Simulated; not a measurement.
System: Al₄Ga₄HN₈ (cell charge +1, with a compensating background) (cell with a defect).

Input file:

```
crystal:
  lattice:
    - [0.0, 0.0, 5.1427755772]
    - [6.3444416077, -1.0e-10, 0.0]
    - [-3.1722208038, 5.4944476052, 0.0]
  atoms:
    - { symbol: Al, position: [0.9981795396, 0.5007584483, 0.4994707299] }
    - { symbol: Al, position: [0.9903288481, 0.4993871235, -0.0012257529] }
    - { symbol: Al, position: [0.9981795396, -0.0012877184, 0.4994707299] }
    - { symbol: Al, position: [0.9981813491, -0.0012834014, -0.0025668029] }
    - { symbol: Ga, position: [0.4946232685, 0.3310540058, 0.1671002885] }
    - { symbol: Ga, position: [0.4946057638, 0.3310587336, 0.6621174672] }
    - { symbol: Ga, position: [0.4946232685, 0.8360462827, 0.1671002885] }
    - { symbol: Ga, position: [0.4968397312, 0.8327161344, 0.6654322688] }
    - { symbol: "N", position: [0.1043295785, 0.3341209107, 0.1640657473] }
    - { symbol: "N", position: [0.1043394529, 0.3341158057, 0.6682316114] }
    - { symbol: "N", position: [0.1043295785, 0.8299448366, 0.1640657473] }
    - { symbol: "N", position: [0.11338903, 0.8327295013, 0.6654590026] }
    - { symbol: "N", position: [0.6300845761, 0.5037434628, 0.5009497619] }
    - { symbol: "N", position: [0.6200846203, 0.4993916308, -0.0012167384] }
    - { symbol: "N", position: [0.6300845761, -0.0027937009, 0.5009497619] }
    - { symbol: "N", position: [0.6300985833, -0.0027988706, -0.0055977412] }
    - { symbol: H, position: [0.3349654026, 0.1660134818, 0.3320269637] }
  host:
    lattice:
      - [3.1722208039, 0.0, 0.0]
      - [-1.5861104019, 2.7472238026, 0.0]
      - [0.0, 0.0, 5.1427755772]
    atoms:
      - { symbol: Al, position: [0.0, 0.0, 0.9992953879] }
      - { symbol: Ga, position: [0.6666666667, 0.3333333333, 0.4972710442] }
      - { symbol: "N", position: [0.6666666667, 0.3333333333, 0.1116634289] }
      - { symbol: "N", position: [0.0, 0.0, 0.628170149] }
total_charge: 1
basis:
  ecutwfc: 420
  xc_grid: 2
kpoints:
  mp_grid: { grid: [2, 2, 2], shift: [0.0, 0.0, 0.0] }
hamiltonian:
  xc: pbe
scf:
  occupations: { method: gaussian, width: 0.01 }
output:
  forces: true
  stress: false
  eigenvalues: true
  charged_corrections:
    defect_position: [0.29166667, 0.15625, 0.3125]
    epsilon: [[9.311, 0.0, 0.0], [0.0, 9.311, 0.0], [0.0, 0.0, 10.5141]]
  write_density: true
  write_potential: true
  elf: true
  volumetric_format: npy
relax:
  adjacent_minimum: "off"
  f_tol: 0.025
  max_steps: 45
```

Run with:

```sh
dft run input.yaml --threads 4 --pin off --max-ram 8192MiB --backend cpu --events-out ev --progress --plain --runs-dir out
```

The fields are those of the relaxed geometry.

Method: DFT PBE, scalar-relativistic, plane waves, PAW.

### What can the converged valence pseudo-density and electron localisation function tell about the bonding?

Ga–N (1.94 Å): ρ at the midpoint is about 0.75 e/Å³; the ELF peaks at about 0.85 in the valence shell of N, 0.7 Å from its nucleus, and is about 0.45 at the midpoint.
Al–N (1.89 Å): ρ is about 0.7 e/Å³ halfway; the ELF peaks at about 0.90 between the atoms (a shared but strongly polarised pair).
Al–N (1.93 Å): ρ at the midpoint is about 0.64 e/Å³; the ELF peaks at about 0.90 between the atoms: a shared but strongly polarised pair.
Ga–N (1.99 Å): ρ is about 0.68 e/Å³ halfway; the ELF peaks at about 0.85 in the valence shell of N, 0.7 Å from its nucleus, and is about 0.45 at the midpoint.

### Metal or insulator at this level of theory?

It is gapped, with a Kohn–Sham gap of 2.4 eV on the k-point mesh (the band edges may lie off the mesh, which would make the gap smaller).

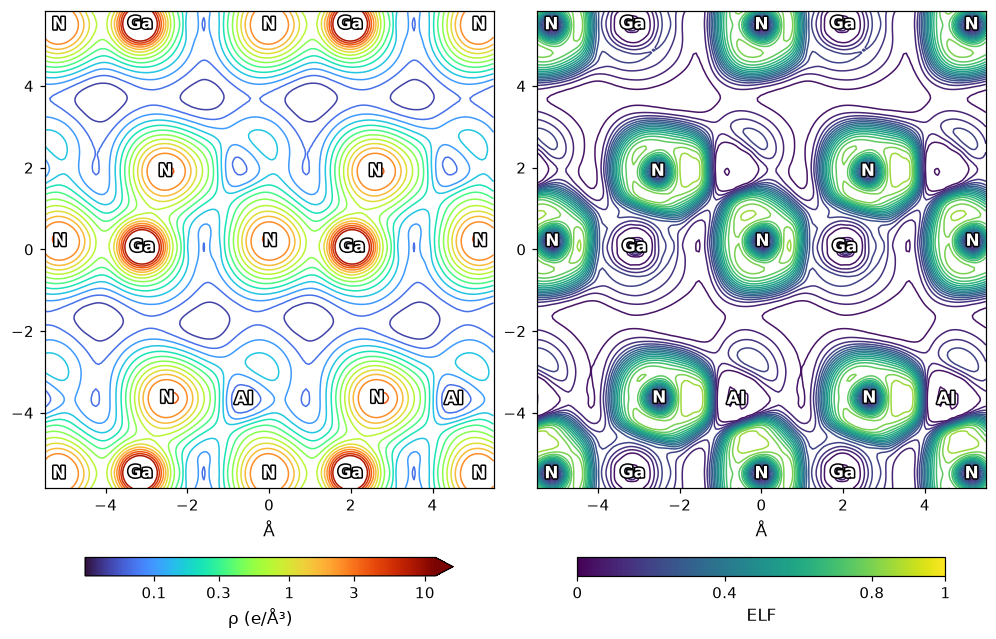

Computed valence pseudo-density and electron localisation function on the (011) plane of the calculation cell, in this order. Atoms just off the plane (Al, 0.3 Å away) can leave unmarked features too.

Core electrons are frozen (PAW), and the valence fields are smoothed inside the atomic spheres.

Timing: the PBE relaxation behind this (17 atoms in its input) took 11 s of wall time on 4 threads of Intel Xeon 6975P-C (Granite Rapids), with a peak memory of 0.71 GiB. The machine was shared with other jobs. The program was a development build.
